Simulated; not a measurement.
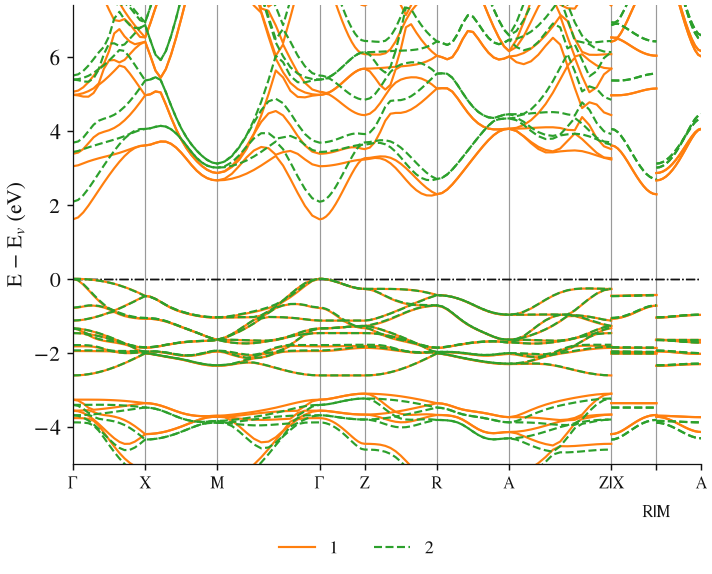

Band structures of CuI, space group P4/nmm (No. 129), 4 atoms in the cell (a = 4.090 Å, c = 6.551 Å (tetragonal axes)), by two methods on the same cell. Each is counted from its own valence-band top.

**Which curve is which? The methods: r2SCAN, PBE.**

1 is PBE; 2 is r2SCAN. PBE gives a gap of 1.61 eV along the path and r2SCAN gives a gap of 2.09 eV along the path.

Settings. PBE: built-in PAW, no spin polarisation, no spin-orbit coupling, 7×7×4 k mesh, 420 eV cutoff, Fermi-Dirac smearing of 0.05 eV. r2SCAN: built-in PAW, no spin polarisation, no spin-orbit coupling, 7×7×4 k mesh, 500 eV cutoff, Fermi-Dirac smearing of 0.05 eV.

Spin-orbit coupling is left out, which matters for I. LDA, GGA and most meta-GGA functionals understate gaps. The usual form of CuI is zincblende. r2SCAN: the PAW data sets were made with another functional.

Wall time of the runs with 4 atoms in the input: PBE band structure, 14 s; r2SCAN band structure, 33 s. They ran on 2 threads of Intel Xeon at 2.7 GHz. The times give a sense of scale, and aren't a controlled comparison. The hosts were shared, and the program was a development build.
